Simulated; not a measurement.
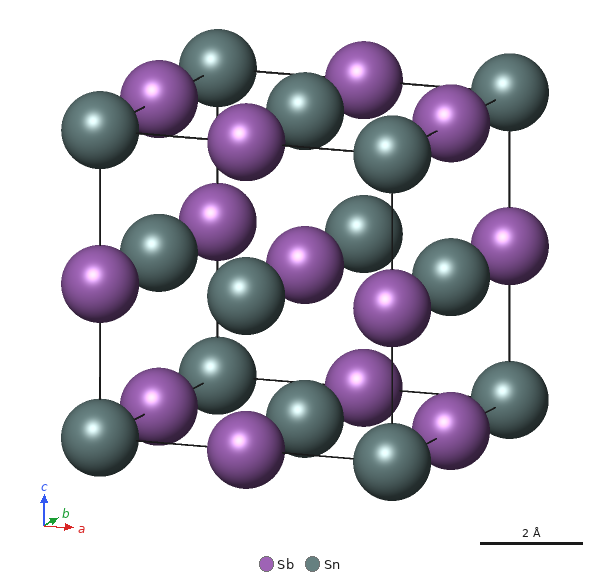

The image is a spheres-only drawing of a crystal, viewed slightly off an axis. The lines enclose the drawn cell (a repeat of the simulation cell); boundary atoms appear with their images.

SnSb, a = 6.188 Å, b = 6.188 Å, c = 6.188 Å, α = 89.89°, β = 89.89°, γ = 89.89°. Strictly the space group is R-3m (No. 166, within 0.01 Å). It is a distorted form of a face-centred cubic structure, space group Fm-3m (No. 225) within 0.25 Å: rock salt (NaCl type). The structure comes from a structure as deposited in the Crystallography Open Database. Earlier steps of the study may have refined or changed the cell and positions. It went into a calculation with the program.

This one geometry was computed with an electronic-structure code (DFT, plane waves, PAW) at four levels of theory: r2SCAN, PBE, PBE with spin-orbit coupling and LDA.

Which level gives the highest pressure at this volume, and what does that say about its equilibrium volume?

Answer. Highest: PBE (0.0 GPa) and PBE with spin-orbit coupling (0.1 GPa), which points to the largest equilibrium volume. Lowest, with the smallest volume: LDA (-3.9 GPa). Levels within 0.5 GPa of each other can't be told apart.

How does the band gap change with the level of theory?

Answer. All levels give a metal.

Collect the results in a table.

Answer.
| level | cutoff (eV) | k-mesh of the run's cell | gap (eV) | pressure (GPa) |
| --- | --- | --- | --- | --- |
| r2SCAN | 500 | 12×12×12 | metal | -1.4 |
| PBE | 420 | 12×12×12 | metal | 0.0 |
| PBE with spin-orbit coupling | 420 | 12×12×12 | metal | 0.1 |
| LDA | 420 | 12×12×12 | metal | -3.9 |

Gaps are taken on the k-mesh, the band path or extra points of each run.

Wall-clock times with 2 atoms in the input: LDA single point, 27 s; PBE single point, 45 s; r2SCAN single point, 47 s; PBE single point with spin-orbit coupling, 60 s. They ran on one thread of Arm Neoverse V1 (where recorded). Launch command: `dft run input.yaml --threads 1 --pin off --max-ram 2560MiB --backend cpu --events-out ev --progress --plain --runs-dir out`. This isn't a like-for-like benchmark. Some hosts were shared with other jobs. The program was a development build.
